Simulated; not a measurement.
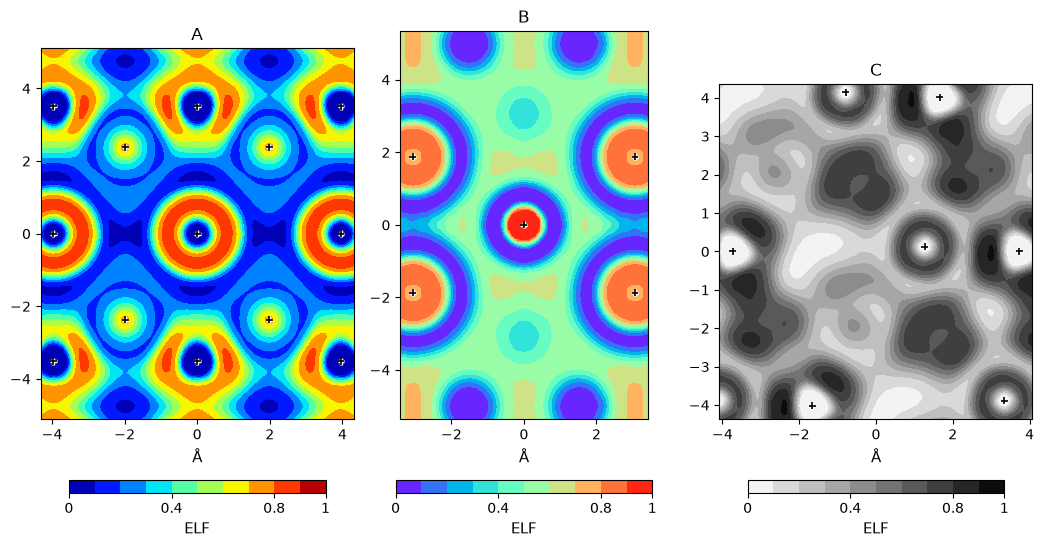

The ELF of 3 systems, each on a plane through atoms (crosses mark nuclei in the plane).

These are results of an electronic-structure code, DFT PBEsol, scalar-relativistic, plane waves, PAW, not measurements.

System 1: Li2Ca, the (100) plane of the conventional cell. Space group P6₃/mmc; a structure from a database of computed crystals, not necessarily the ambient phase.

```xyz
12
Lattice="6.1245 0.0000 0.0000 -3.0622 5.3039 0.0000 0.0000 0.0000 10.0026" Properties=species:S:1:pos:R:3 pbc="T T T"
Li    1.5388    0.8884    7.5020
Li   -1.5235    4.4155    2.5007
Li    0.0000    1.7768    2.5007
Li    3.0622    3.5271    7.5020
Li    4.5857    0.8884    7.5020
Li    0.0000    0.0000    0.0000
Li    1.5235    4.4155    2.5007
Li    0.0000    0.0000    5.0013
Ca    3.0623    1.7680    0.6262
Ca    0.0000    3.5360    5.6275
Ca    0.0000    3.5360    9.3765
Ca    3.0623    1.7680    4.3752
```

System 2: P2W, the (110) plane of the conventional cell. Space group C2/m.

```cif
data_structure
_symmetry_space_group_name_H-M 'P 1'
_symmetry_Int_Tables_number 1
_cell_length_a 8.4565
_cell_length_b 3.1472
_cell_length_c 7.4503
_cell_angle_alpha 90.000
_cell_angle_beta 119.226
_cell_angle_gamma 90.000
_cell_volume 173.04
loop_
_atom_site_label
_atom_site_type_symbol
_atom_site_fract_x
_atom_site_fract_y
_atom_site_fract_z
_atom_site_occupancy
P1 P 0.13856 0.00000 0.02461 1
P2 P 0.63856 0.50000 0.02461 1
P3 P 0.36144 0.50000 0.97539 1
P4 P 0.86144 0.00000 0.97539 1
P5 P 0.10123 0.50000 0.39942 1
P6 P 0.60123 0.00000 0.39942 1
P7 P 0.39877 0.00000 0.60058 1
P8 P 0.89877 0.50000 0.60058 1
W1 W 0.34240 0.50000 0.29381 1
W2 W 0.84240 0.00000 0.29381 1
W3 W 0.15760 0.00000 0.70619 1
W4 W 0.65760 0.50000 0.70619 1
```

System 3: LaNi2P2, the (100) plane of the conventional cell. Space group I4/mmm; computed without spin polarisation.

> Match each panel to its system.

Panel A is system 3, LaNi2P2: the plane holds La, Ni and P. Ni–P (2.28 Å): the ELF peaks at about 0.80 in the valence shell of P, 0.8 Å from its nucleus, and is about 0.45 at the midpoint. Panel B is system 1, Li2Ca: the plane holds Li and Ca. Li–Ca (3.59 Å): the ELF is about 0.35 at the midpoint. Panel C is system 2, P2W: the plane holds P and W. P–W (2.45 Å): the ELF peaks at about 0.90 in the valence shell of P, 0.7 Å from its nucleus, and is about 0.50 at the midpoint.

Wall times: PBEsol cell relaxation (2 runs, 5 to 6 atoms), 39 to 79 s each on 2 to 4 threads; PBEsol single point (12 atoms), 62 s on 4 threads. They ran on various AMD EPYC, Arm Neoverse and Intel Xeon processors. Launch command of the longest: `dft run input.yaml --threads 2 --pin off --max-ram 5120MiB --backend cpu --events-out ev --progress --plain --runs-dir out`. The times give a sense of scale, and aren't a controlled comparison. The hosts were shared, and the program was a development build.
